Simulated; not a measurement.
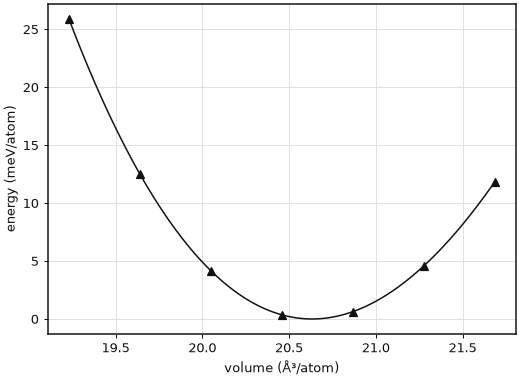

The plot gives the computed energy against volume for P, space group Cmce (No. 64).

Cell as given: a = 5.708 Å, b = 5.708 Å, c = 4.544 Å, α = 90.00°, β = 90.00°, γ = 146.44°; 4 atoms.

Computed with an electronic-structure code: all-electron LAPW DFT, no spin polarisation; energies at scaled volumes of the given cell, shape and fractions fixed, counted from the fit's minimum, third-order Birch-Murnaghan fit. Level: r2SCAN.

- k mesh: 8×8×6
- occupations: Fermi–Dirac
- smearing width: 0.05 eV
- potentials: all electron LAPW, scalar relativistic
- program settings: basis error eV/atom 0.002

This calculation gives: equilibrium volume 20.63 Å³/atom and bulk modulus 77.0 GPa.

Now the level changes from r2SCAN to LDA. How do these quantities change?

The equilibrium volume falls from 20.63 to 19.91 Å³/atom (−3.5 %) and the bulk modulus rises from 77.0 to 80.0 GPa (+3.9 %).

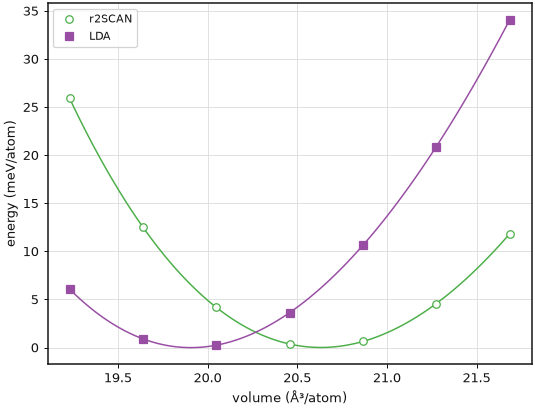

The two results together.

For both, limits of the calculation: the atomic fractions, and in a volume scan the shape, are frozen while scaling, which makes layered, chain and framework solids too stiff.

V0 and the bulk modulus come from third-order Birch–Murnaghan fits.

Wall time of the runs with 4 atoms in the input: LDA equation of state, 35 s; r2SCAN equation of state, 37 s. They ran on 2 threads of AMD EPYC 9B45 (Zen 5). The times give a sense of scale, and aren't a controlled comparison. The hosts were shared, so the times are rough. The program was a development build.
